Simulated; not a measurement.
Input file:

```
crystal:
  lattice:
    - [0.0, 2.1267565393, 3.5617636578]
    - [1.2279212043, 0.0, 3.5617636578]
    - [1.2279212043, 2.1267565393, 0.0]
  atoms:
    - { symbol: C, position: [0.1667039277, 0.8332960723, 0.1667039277] }
    - { symbol: C, position: [0.8332960723, 0.1667039277, 0.8332960723] }
basis:
  ecutwfc: 500
kpoints:
  mp_grid: { grid: [14, 14, 14] }
hamiltonian:
  xc: r2scan
scf:
  occupations: { method: gaussian, width: 0.05 }
output:
  forces: true
  stress: true
  eigenvalues: true
  write_density: true
  write_potential: true
  elf: true
  volumetric_format: npy
```

Run with:

```sh
dft run input.yaml --threads 1 --pin off --max-ram 2560MiB --backend cpu --events-out ev --progress --plain --runs-dir out
```

Below, planes, directions and counts refer to the conventional cell (a = 2.46 Å, b = 4.25 Å, c = 7.12 Å, α = 90.00°, β = 90.00°, γ = 90.00°).

Space group Fmmm.

All numbers below come from an electronic-structure code, DFT r2SCAN, scalar-relativistic, plane waves, PAW.

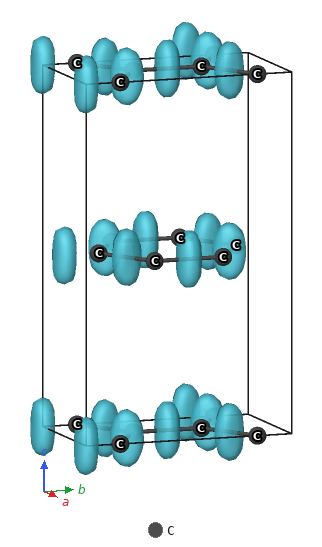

C. Isosurface of the electron localisation function at 0.85 (cyan), seen slightly off an axis. Core shells and regions of very low density are left out. Sticks mark near contacts.

**Identify the bonds, lone pairs and shells in this picture.**

The ELF exceeds this value in twelve regions between bonded C–C atoms (shared pairs), counted in one cell of 8 atoms. Any copies at cell faces, edges or corners count once.

Values along some short contacts:
C–C (1.42 Å): the ELF peaks at about 0.95 between the atoms: localised, covalent bonding.

The r2SCAN single point behind this (2 atoms in its input) needed 18 s of wall time on one thread of Intel Xeon at 2.7 GHz, with a peak memory of 0.46 GiB. The host was shared, so the time is rough. The program was a development build.
